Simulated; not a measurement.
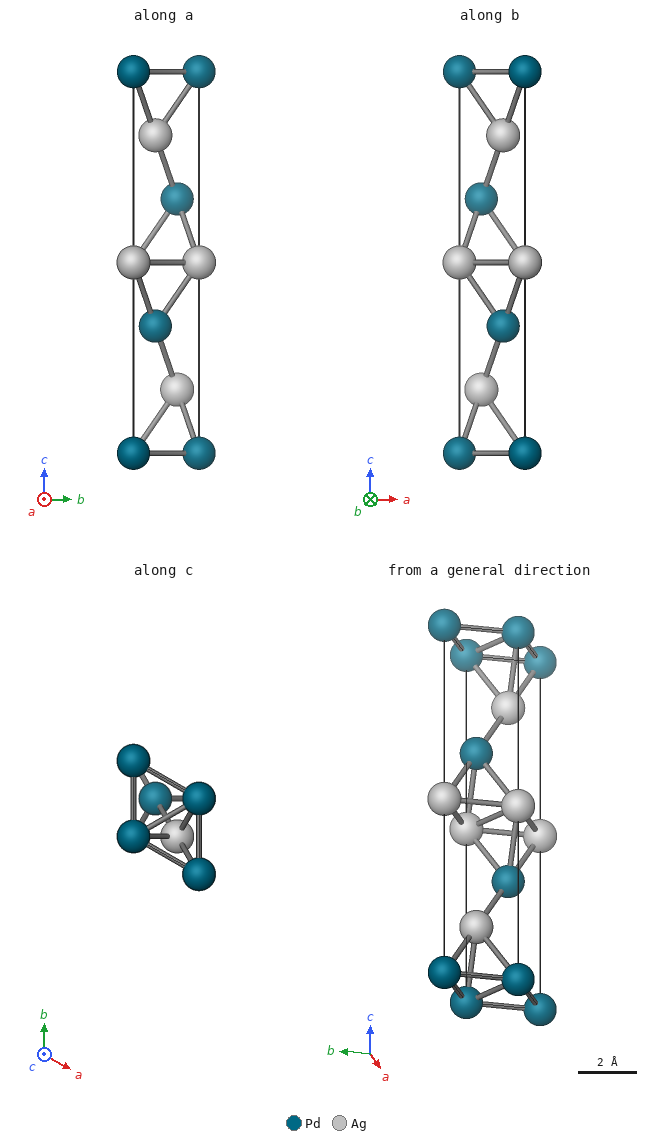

An orthographic ball-and-stick view of the structure, along the a axis, along the b axis, along the c axis and from a general direction. The conventional unit cell is outlined; an atom on or near a face, edge or corner is repeated at each equivalent position.

**Determine the stoichiometry.**

AgPd. The cell holds 3 Ag, 3 Pd, counting shared atoms by their share.

**What are the crystal system and the lattice centring?**

Rhombohedral (trigonal R) lattice; the crystal system is trigonal.

**Describe the connectivity.**

The bonds build a three-dimensional framework.

The structure comes from a structure listed in the Materials Project, with elements exchanged, so it need not be a known form of the compound. The cell was then strained or its atoms displaced on purpose. It was run through an electronic-structure code as a DFT input.

At this level of theory the cell isn't at rest (compressed, at 42 GPa), so its distances can differ from those at equilibrium, the more so the softer the solid.

Timing: the PBE single point behind this (2 atoms in its input) needed 39 s on one thread (processor not recorded). The command was `dft run input.yaml --threads 1 --pin off --max-ram 1331MiB --backend cpu --events-out ev --progress --plain --runs-dir out`. The program was a development build.
